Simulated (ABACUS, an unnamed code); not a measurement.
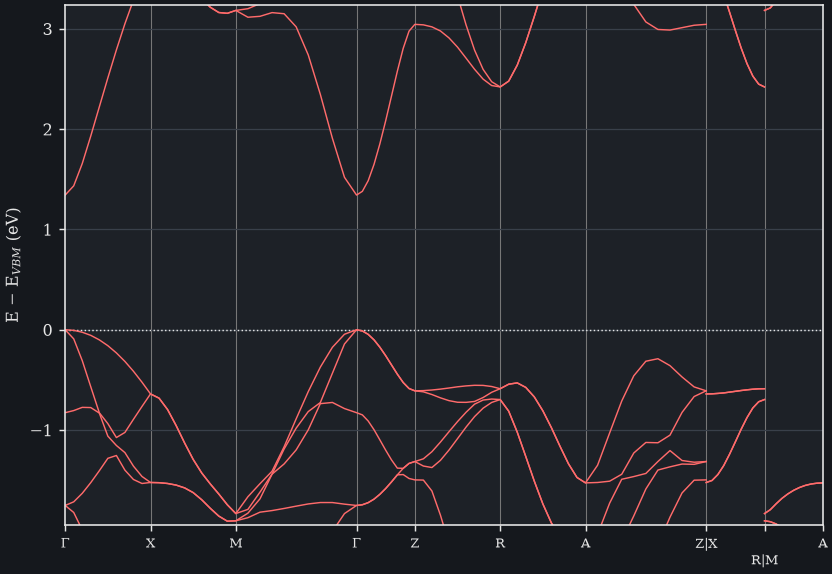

Band structure. Energies are counted from the top of the valence band.

Q: Which system does the plot belong to?
A. Mg3Sb2, space group P-3m1 (No. 164), 5 atoms in the cell (a = 4.582 Å, c = 7.244 Å (hexagonal axes)); LDA
B. NiAs-type PdTe, space group P6_3/mmc (No. 194), 4 atoms in the cell (a = 4.152 Å, c = 5.672 Å (hexagonal axes)); LDA+SOC
C. AgI, space group P4/nmm, 4 atoms in the cell, relaxed with r2SCAN+rVV10 (a = 4.395 Å, c = 6.431 Å (tetragonal axes)); PBE

A: C. The bands leave a gap. The gap along this path is 1.34 eV and direct: both edges lie at Γ. Two bands meet at the valence-band top at Γ: it is doubly degenerate (spin aside). The direct gaps are 3.65 eV at Z, 3.01 eV at R and 1.34 eV at Γ. A primitive tetragonal lattice: the path Γ–X–M–Γ–Z–R–A–Z|X–R|M–A runs through the special points of its Brillouin zone.

unnamed code; PBE, unnamed-code PAW set, no spin polarisation, no spin-orbit coupling, 6×6×4 k mesh, 420 eV cutoff.

Spin-orbit coupling is left out, which matters for I. LDA, GGA and most meta-GGA functionals understate gaps. The usual form of AgI is wurtzite or zincblende.

Timing: 3 timed runs behind this (inputs of 4 to 5 atoms) took 11 to 36 s of wall time each, on 2 to 4 threads or MPI ranks of various AMD EPYC and Intel Xeon processors. The hosts were shared, and the unnamed code was a development build.
